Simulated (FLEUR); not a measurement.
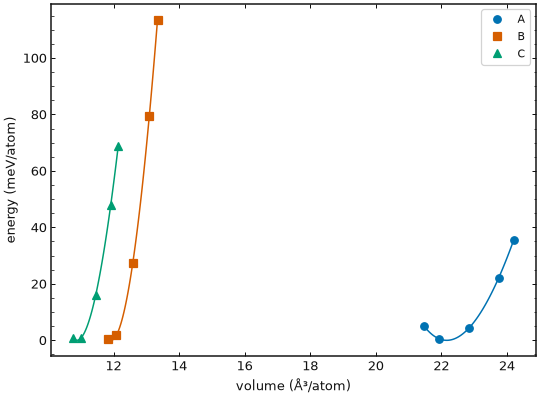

The picture above shows the energy against volume, with one curve for each compound, for Cu, Ge and HfC (all in space group P6_3/mmc (No. 194)). The labels are replaced by letters.

Calculation (FLEUR MaX-R8.1 (later development tree)): all-electron LAPW DFT, no spin polarisation; energies at scaled volumes of the given cell, shape and fractions fixed, counted from the fit's minimum, third-order Birch-Murnaghan fit. Level: LDA.

```csv
setting,value
occupations,Fermi–Dirac
smearing width,0.05 eV
potentials,all electron
```

Which letter stands for which compound?

A: Ge; B: HfC; C: Cu.

Note: the atomic fractions, and in a volume scan the shape, are frozen while scaling, which makes layered, chain and framework solids too stiff.
